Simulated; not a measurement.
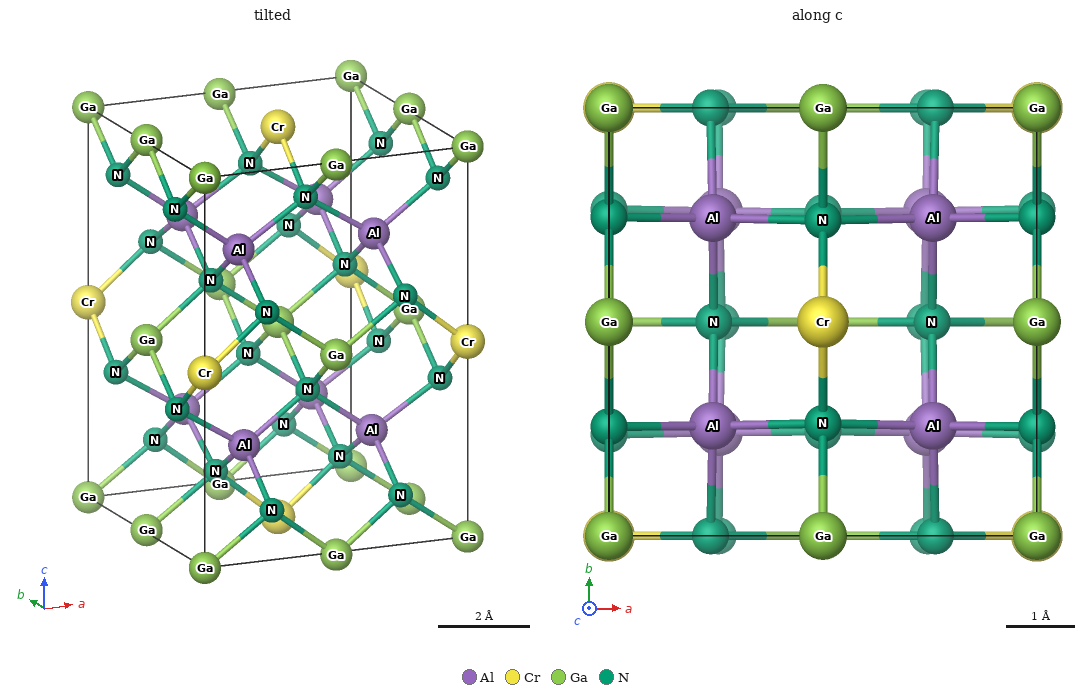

View slightly off an axis and along the c axis, drawn as a ball-and-stick model. The conventional unit cell is outlined; an atom on or near a face, edge or corner is repeated at each equivalent position.

Characterise what is shown.

It has the composition Al4CrGa3N8. The atoms follow space group I-4m2 (No. 119); the Bravais lattice is body-centred tetragonal. The cell has 32 atoms, namely 8 Al, 2 Cr, 6 Ga, 16 N. About every Al there are four N in a tetrahedral arrangement at about 1.9 Å. Each Cr is bonded to four N in a distorted tetrahedral arrangement at about 1.9 Å. Ga is coordinated by four N in a tetrahedral arrangement at about 2.0 Å. N takes two kinds of site: 8i with two Al, one Ga and one Cr in a tetrahedral arrangement (about 1.9 Å to Al, 2.0 Å to Ga, 1.9 Å to Cr); 8i with two Al and two Ga in a tetrahedral arrangement (about 1.9 Å to Al, 2.0 Å to Ga). The bonds build a three-dimensional framework.

Starting structure: a structure listed in the Materials Project, repeated into a supercell with a point defect put in. The atoms were relaxed in a fixed cell with DFT PBE, scalar-relativistic, plane waves, PAW.

Run time: the PBE relaxation behind this (16 atoms in its input) needed 2.1 s (wall time) on 4 threads of Arm Neoverse V2, with a peak memory of 0.44 GiB. Command: `dft run input.yaml --threads 4 --pin off --max-ram 8192MiB --backend cpu --events-out ev --progress --plain --runs-dir out`. The host was shared, so the time is rough. The program was a development build.
